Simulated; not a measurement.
TiSe2

```
CELL_PARAMETERS angstrom
3.55942 0.00000 0.00000
-1.77971 3.08255 0.00000
0.00000 0.00000 6.04376
ATOMIC_POSITIONS crystal
Se 0.66667 0.33333 0.74480
Se 0.33333 0.66667 0.25520
Ti 0.00000 0.00000 0.00000
```

Space group P-3m1; computed pressure about 4 GPa in this cell.

Level of theory: Kohn-Sham DFT of a periodic cell, rPW86-PBE, built-in PAW.

Core electrons are frozen (PAW), and the valence fields are smoothed inside the atomic spheres.

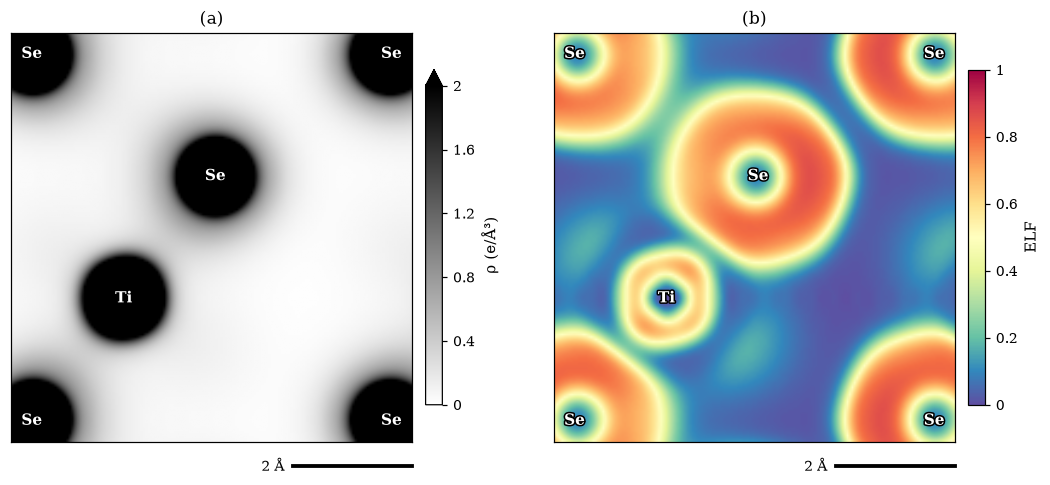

Figure 1. (a) valence electron density; (b) electron localisation function on the (110) plane of the conventional cell.

Question: Interpret the plot.

Answer:
- The section cuts through Se and Ti sites.
- Ti–Se (2.57 Å): ρ is about 0.41 e/Å³ halfway; the ELF is about 0.55 at the midpoint.
- Between the atoms the lowest density in this plane is 0.01 e/Å³.
- The features right at Ti lie inside the PAW spheres, where the map follows smoothed inner orbitals and isn't to be read closely.

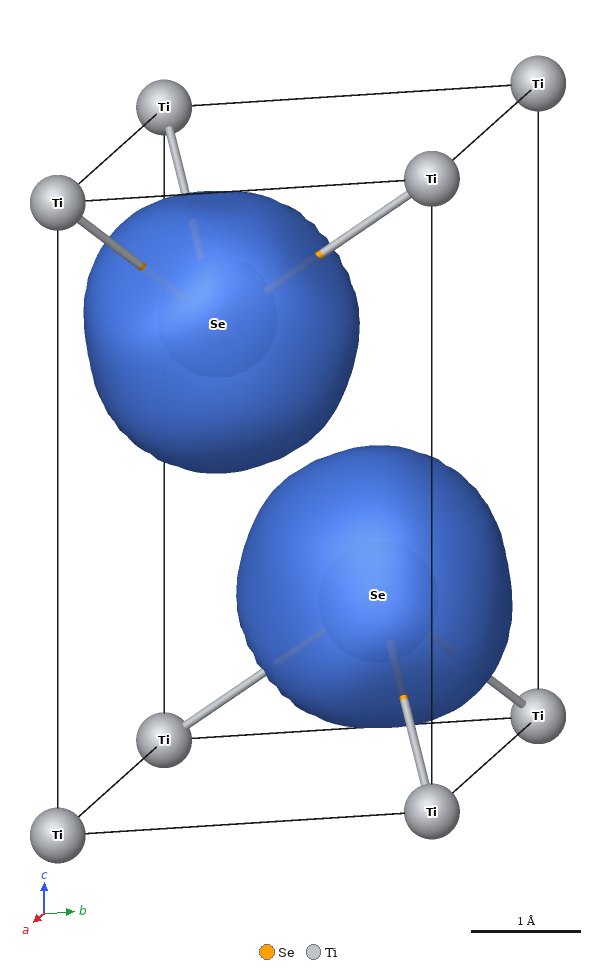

Figure 2. Isosurface of the electron localisation function at 0.65 (blue), seen slightly off an axis. Only the valence region is drawn (cores and ρ < 0.01 e/Å³ removed). Sticks mark near contacts.

Question: Where are the electrons localised?

Answer: The surface consists of two regions wrapped around Se (the valence shell of each), counted in one cell of 3 atoms. Regions shared between cells count once.

Question: Does the calculation make it a metal, or give it a gap?

Answer: It has no gap at the Fermi level in this calculation; for some compounds with open d or f shells that is a failure of the functional, or of the magnetic order tried, and not a property.

The rPW86-PBE single point behind this (3 atoms in its input) took 2 s of wall time on 2 threads of Intel Xeon 6975P-C (Granite Rapids). Launch command: `dft run input.yaml --threads 2 --pin off --max-ram 5120MiB --backend cpu --events-out ev --progress --plain --runs-dir out`. The host was shared, and the program was a development build.
